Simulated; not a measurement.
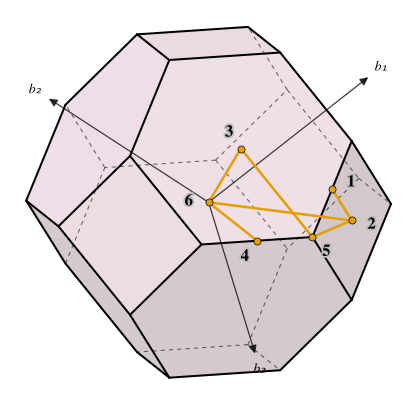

The first Brillouin zone of a face-centred cubic lattice (cF; extended symbol cF2) is drawn with its special points numbered. Crystal: TbS, the input geometry of an electronic-structure calculation (not necessarily at equilibrium). The drawing is computed from the coordinates (standard cell, symmetry found to 0.002 Å).

a = 5.516 Å, b = 5.516 Å, c = 5.516 Å, α = 90.00°, β = 90.00°, γ = 90.00°.

Labels and path follow the convention of Hinuma et al. (2017), as computed by seekpath; the arrows show the directions of the reciprocal primitive vectors b₁, b₂, b₃, in which coordinates are given.

Give the label and coordinates of each numbered point.

Answer.
```tsv
no.	label	coordinates
1	U	(5/8, 1/4, 5/8)
2	X	(1/2, 0, 1/2)
3	L	(1/2, 1/2, 1/2)
4	K	(3/8, 3/8, 3/4)
5	W	(1/2, 1/4, 3/4)
6	Γ	(0, 0, 0)
```

Cost: the calculation behind this (4 atoms in its input) took 16 s of wall time on 2 threads (processor not recorded). The program was a development build.
